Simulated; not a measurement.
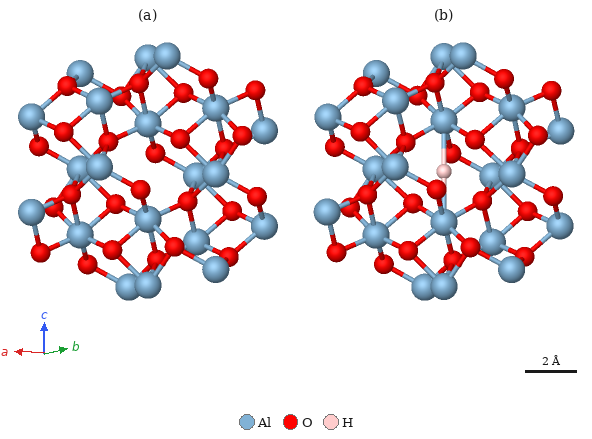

Left: perfect Al$_{2}$O$_{3}$. Right: the same region with one point defect, after relaxing the atoms in a supercell of 40 sites. The picture is a ball-and-stick view of the atoms within 5.4 Å of one point, in a slice 4.2 Å thick across the line of sight, seen from a free direction.

Computed with DFT PBEsol, scalar-relativistic, plane waves, PAW. Set-up: plane-wave cutoff 420 eV; k-point mesh 2 × 2 × 2; occupations gaussian; smearing width 0.01 eV; mesh shifted by (0.5, 0.5, 0.5); no spin polarisation. The cell is small and the k-mesh coarse, so the numbers are rough. A uniform background neutralises the charged cell. The axes drawn are those of the host's conventional cell.

### Which defect is it?

An extra hydrogen atom is put between the host's atoms (an interstitial).

The charge state of the cell is +1.

### What does the relaxation do around it?

The H atom starts at a place that has, in the undisturbed host, about 2 Al at 1.93 Å, 6 O at 1.98 Å around it and ends with 6 O at 1.92 Å, 2 Al at 2.05 Å. Of the host's atoms, an aluminium atom moves furthest from its site, by 0.12 Å.

Wall-clock times, where recorded: PBEsol single point (40 atoms), 3.5 s on 4 threads of Arm Neoverse N1; PBEsol relaxation (41 atoms), 14 s on 4 threads of Intel Xeon Platinum 8259CL (Skylake/Cascade Lake). This isn't a like-for-like benchmark. The machines were shared, and the program was a development build.
